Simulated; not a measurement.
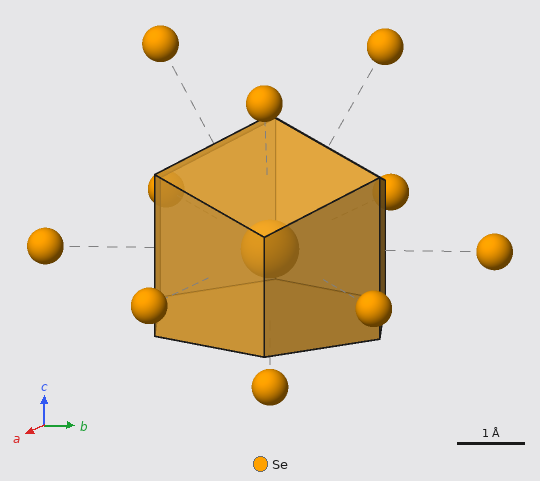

Voronoi cell (the region closer to this atom than to any other), computed from the atomic positions without radii. Central atom: Se (6c) in Se; faces take the colour of the neighbour behind them. Source: coordinates from a relaxation with DFT PBE+D3(BJ), scalar-relativistic, plane waves, PAW.

Se, space group R-3m:H (No. 166), a = 3.379 Å, b = 3.379 Å, c = 15.242 Å, α = 90.00°, β = 90.00°, γ = 120.00°

```json
{"site": "Se", "Wyckoff": "6c", "x": "0.3333", "y": "0.6667", "z": "0.7381"}
```

> What is the volume of this Voronoi cell?

25.1 Å³, equal to the mean volume per atom.

> Tabulate the neighbours by distance and solid angle.

| neighbour | faces | distance (Å) | solid angle (% of sphere) |
| --- | --- | --- | --- |
| Se | 1 | 2.18 | 23.8 |
| Se | 6 | 3.38 | 52.8 |
| Se | 3 | 3.50 | 23.4 |

Timing: the PBE+D3(BJ) cell relaxation behind this (6 atoms in its input) took 2.5 min of wall time on one thread of Intel Xeon 6975P-C (Granite Rapids), with a peak memory of 1.6 GiB. The host was shared, so the time is rough. The program was a development build.
